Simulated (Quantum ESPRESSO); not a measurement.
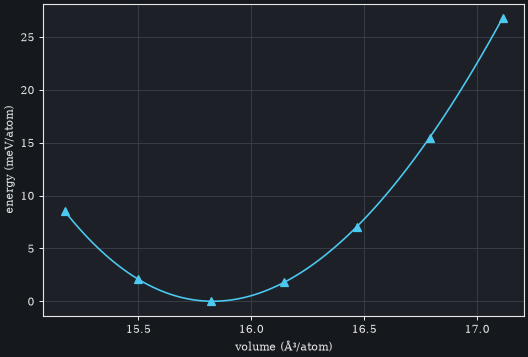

The figure shows the energy against volume for P, space group R-3m (No. 166).

Structure:
```yaml
crystal:
  lattice:
    - [1.72573, 0.99635, 3.12968]
    - [-1.72573, 0.99635, 3.12968]
    - [0.00000, -1.99270, 3.12968]
  atoms:
    - { symbol: P, position: [0.77292, 0.77292, 0.77292] }
    - { symbol: P, position: [0.22708, 0.22708, 0.22708] }
```

Computed with Quantum ESPRESSO 7.5: plane-wave DFT, no spin polarisation; energies at scaled volumes of the given cell, shape and fractions fixed, counted from the fit's minimum, third-order Birch-Murnaghan fit. Level: PBEsol.

- k mesh: 9×9×9
- occupations: Fermi–Dirac
- smearing width: 0.05 eV
- potentials: GBRV 1.5 PBEsol
- wave cutoff: 612.3 eV
- density cutoff: 4898 eV

From this curve and the settings, what does the calculation give for the pressure at the same points?

The pressure falls from 4.34 GPa at volume 15.18 Å³/atom to −6.35 GPa at 17.11 Å³/atom, and changes sign near 15.82 Å³/atom.

```csv
volume (Å³/atom),pressure (GPa)
15.18,4.34
15.50,2.06
15.82,0.02
16.14,-1.79
16.47,-3.39
16.79,-4.93
17.11,-6.35
```

Keep in mind: the atomic fractions, and in a volume scan the shape, are frozen while scaling, which makes layered, chain and framework solids too stiff.

Timing: the PBEsol equation of state behind this (2 atoms in its input) took 56 s of wall time on 2 MPI ranks of Arm Neoverse V2. Command: `OMP_NUM_THREADS=1 mpirun -n 2 pw.x -nk 2 -in pw.in > pw.out`. The host was shared with other jobs, which can slow a run.
